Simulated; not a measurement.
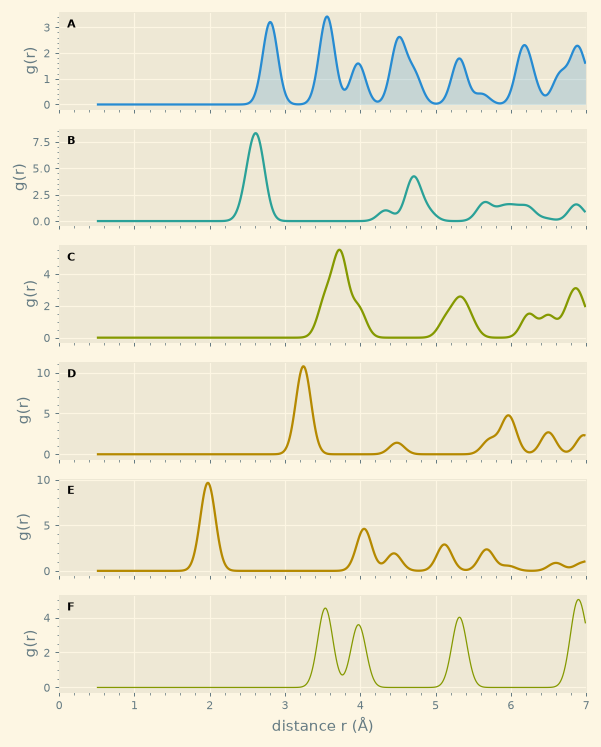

Element-resolved g(r), computed from the atomic positions of Sr2CuO3, each distance broadened by a Gaussian of σ = 0.10 Å. Structure used: a calculation's input that goes back to an entry of the Crystallography Open Database (an earlier step may have relaxed or displaced it).

```
CELL_PARAMETERS angstrom
3.53518 0.00000 0.00000
0.00000 3.98094 0.00000
0.00000 0.00000 12.71536
ATOMIC_POSITIONS crystal
Sr 0.00000 0.50000 0.64667
Sr 0.50000 0.00000 0.85333
Cu 0.00000 0.50000 0.00000
O 0.00000 0.50000 0.84421
O 0.50000 0.00000 0.65579
O 0.00000 0.00000 0.00000
Sr 0.50000 0.00000 0.14667
Sr 0.00000 0.50000 0.35333
Cu 0.50000 0.00000 0.50000
O 0.50000 0.00000 0.34421
O 0.00000 0.50000 0.15579
O 0.50000 0.50000 0.50000
```

Q: Assign each lettered curve to its atom pair.

A: panel A is O–O (first distance 2.81 Å); panel B is Sr–O (first distance 2.51 Å); panel C is Sr–Sr (first distance 3.54 Å); panel D is Sr–Cu (first distance 3.25 Å); panel E is Cu–O (first distance 1.98–1.99 Å); panel F is Cu–Cu (first distance 3.54 Å).

Q: Give the first two coordination shells of each pair (distances closer than 0.12 Å counted as one shell; neighbours averaged over all atoms of the first element).

A:
```csv
pair,first shell (Å),neighbours in it,second shell (Å),neighbours in the second
O–O,2.81,2.67 O per O,3.54–3.58,4.67
Sr–O,2.51–2.66,7 O per Sr,4.34,2
Sr–Sr,3.54,2 Sr per Sr,3.73–3.74,5
Sr–Cu,3.25,4 Cu per Sr,4.49,1
Cu–O,1.98–1.99,4 O per Cu,4.05–4.06,8
Cu–Cu,3.54,2 Cu per Cu,3.98,2
```

Time and hardware: the PBE+U single point behind this (6 atoms in its input) needed 3.7 min on one thread (processor not recorded). The command was `dft run input.yaml --threads 1 --pin off --max-ram 2560MiB --backend cpu --events-out ev --progress --plain --runs-dir out`. The program was a development build.
